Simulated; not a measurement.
```
Zr O
1.0
     5.61720    0.00000    0.00000
    -2.80860    4.86464    0.00000
     0.00000    0.00000    5.18500
Zr O
6 2
Direct
  0.33330 0.00000 0.00000
  0.33330 0.33330 0.50000
  0.00000 0.33330 0.00000
  0.66670 0.00000 0.50000
  0.66670 0.66670 0.00000
  0.00000 0.66670 0.50000
  0.33333 0.66667 0.25000
  0.66667 0.33333 0.75000
```

Space group P6₃22; not relaxed (largest force 0.5 eV/Å).

The calculation used DFT PBE, scalar-relativistic, plane waves, PAW.

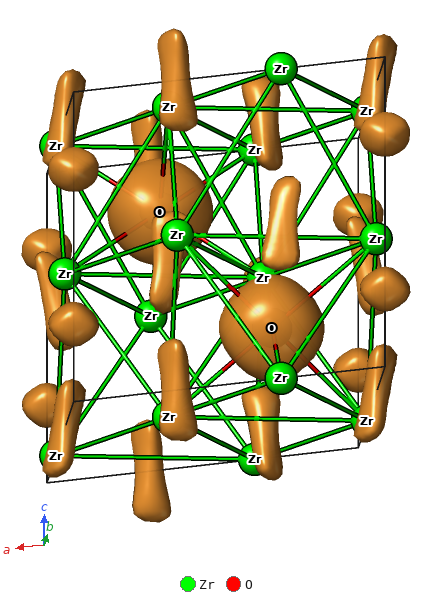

Zr3O. Isosurface of the electron localisation function at 0.65 (orange), seen at an oblique angle. Only the valence region is drawn (cores and ρ < 0.01 e/Å³ removed). Sticks mark near contacts.

Core electrons are frozen (PAW), and the valence fields are smoothed inside the atomic spheres.

### Identify the bonds, lone pairs and shells in this picture.

The ELF exceeds this value in two regions wrapped around O (the valence shell of each) and eight pockets between the atoms, centred on no nucleus (multi-centre or interstitial), counted in one cell of 8 atoms. Any copies at cell faces, edges or corners count once. Profiles from the grid: Zr–O (2.28 Å): the ELF peaks at about 0.80 in the valence shell of O, 0.6 Å from its nucleus, and drops to about 0.10 between the two atoms: no shared electron pair shows on this line. Zr–Zr (3.20 Å): the ELF is about 0.25 at the midpoint; no localised pair shows between them.

A run of the PBE single point behind this (8 atoms in its input) took 15 s of wall time on 2 threads of Intel Xeon at 2.7 GHz, with a peak memory of 0.52 GiB. Launch command: `dft run input.yaml --threads 2 --pin off --max-ram 5120MiB --backend cpu --events-out ev --progress --plain --runs-dir out`. The host was shared, so the time is rough. The program was a development build.
